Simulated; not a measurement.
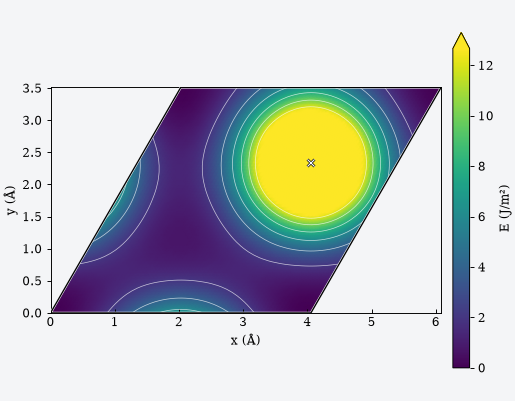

Energy landscape of TiSb (P6_3/mmc, No. 194; 8 atoms in the cell). Gamma surface: rigid slide across a plane, one fault a cell; the plane is (0 0 1) of the conventional cell, and the faces at the cut hold Ti and Sb. Places are given modulo a cell vector. The map is drawn in real space over the plane of the slide. Nothing is relaxed (rigid halves, spacing across the cut fixed). The grid has 6 × 6 points; 9 points were computed and 26 follow by symmetry. At 1 point there is no value (left out of the scan, as a rule where atoms come close). Energies: J/m², counted from the lowest grid point. Level of theory: DFT PBE, scalar-relativistic, plane waves, PAW. Settings: cutoff 520 eV, k-mesh 11×11×3 in the order of the run's cell vectors, gaussian smearing 0.15 eV, no spin polarisation.

In the figure: a smooth colour map with a few white contour lines, crosses at grid points without a value, the outline of one cell of the plane, one colour for all values above the top of the scale. Between grid points the surface is interpolated. 

**Where are the wells?**

The lowest grid point is at (0/6, 0/6) of the cell vectors. There is a further well near (2/6, 2/6) of the cell vectors (0.7 J/m² above the lowest at that grid point). These are metastable stacking faults of the rigid slide. The highest grid point, (3/6, 4/6) of the cell vectors, lies 16.0 J/m² above the lowest. On the interpolated surface the easiest way out of the lowest well to the well at (2/6, 2/6) of the cell vectors passes a barrier of about 1.3 J/m².

Time for the 9 points that were run: 16 min on 4 threads of Arm Neoverse N1 (shared host).
